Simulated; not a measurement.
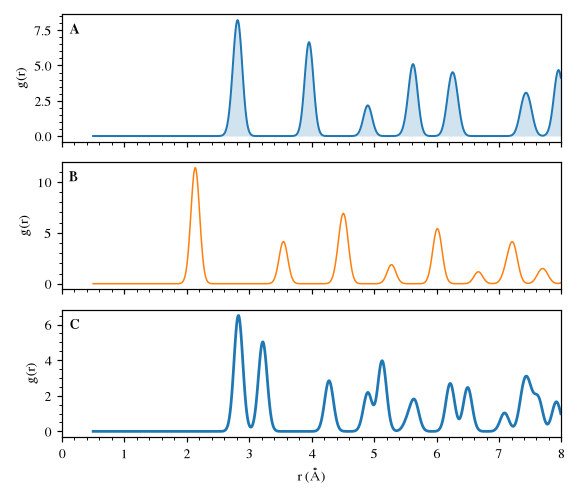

Element-resolved g(r), computed from the atomic positions of TiO, each distance broadened by a Gaussian of σ = 0.07 Å. It is based on the geometry relaxed with DFT r2SCAN, scalar-relativistic, plane waves, PAW.

```
Ti O
1.0
     2.82633    0.00000    0.00000
    -1.41317    2.44768    0.00000
     0.00000    0.00000    5.54115
Ti O
2 2
Direct
  0.33333 0.66667 0.25000
  0.66667 0.33333 0.75000
  0.00000 0.00000 0.00000
  0.00000 0.00000 0.50000
```

The panels are unlabelled. Name the pair for each.

Answer. panel A is O–O (first distance 2.77 Å); panel B is Ti–O (first distance 2.14 Å); panel C is Ti–Ti (first distance 2.83 Å).

Give the first two coordination shells of each pair (distances closer than 0.12 Å counted as one shell; neighbours averaged over all atoms of the first element).

Answer.
```tsv
pair	first shell (Å)	neighbours in it	second shell (Å)	neighbours in the second
O–O	2.77–2.83	8 O per O	3.96	12
Ti–O	2.14	6 O per Ti	3.55	6
Ti–Ti	2.83	6 Ti per Ti	3.22	6
```

Cost: a run of the r2SCAN cell relaxation behind this (4 atoms in its input) needed 5.3 min of wall time on one thread of Intel Xeon at 2.5 GHz (Skylake/Cascade Lake). The host was shared, so the time is rough. The program was a development build.
